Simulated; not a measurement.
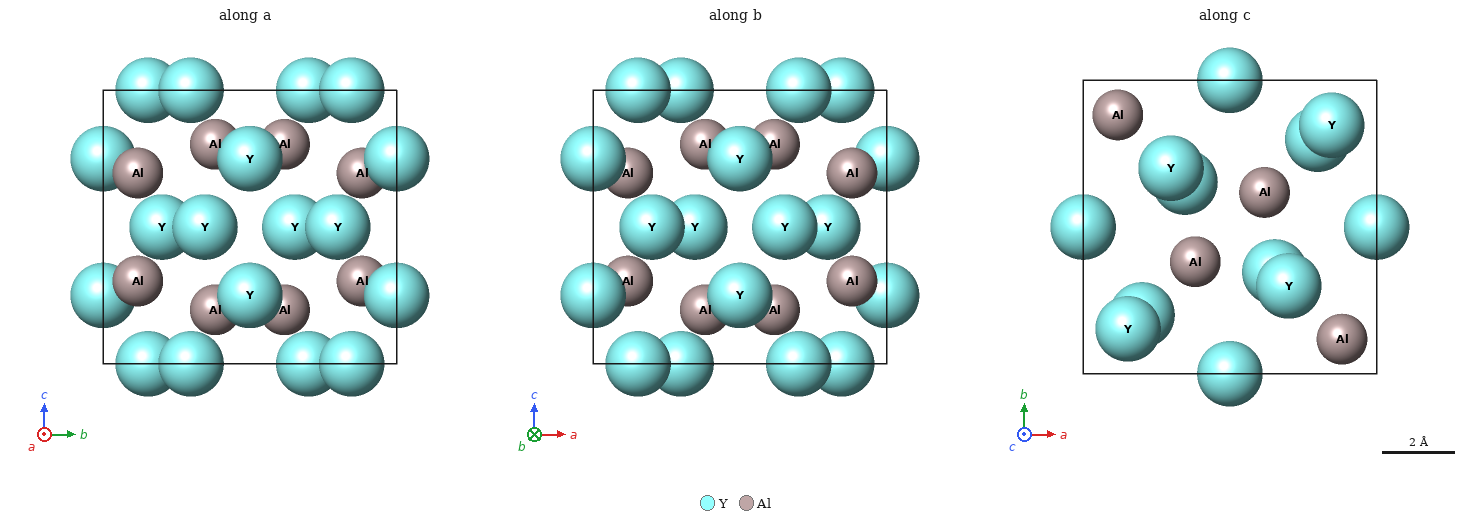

Spheres-only drawing of the structure, looking along the a axis, along the b axis and along the c axis. Thin lines show the conventional unit cell, with boundary atoms drawn in all their periodic places.

Cell dimensions are a = 8.236 Å, b = 8.236 Å, c = 7.678 Å, α = 90.00°, β = 90.00°, γ = 90.00°.

Read off the composition.

Answer. Y$_{3}$Al$_{2}$. The cell holds 12 Y, 8 Al, counting shared atoms by their share.

Determine the space group.

Answer. P4_2/mnm (No. 136), with Y on 4d, Y on 4f, Y on 4g and Al on 8j.

Starting structure: a structure listed in the Materials Project. Earlier steps of the study may have refined or changed the cell and positions. It was run through an electronic-structure code as a DFT input.

The run behind this (20 atoms in its input) needed 76 s of wall time on one thread of Arm Neoverse V1. The host was shared, and the program was a development build.
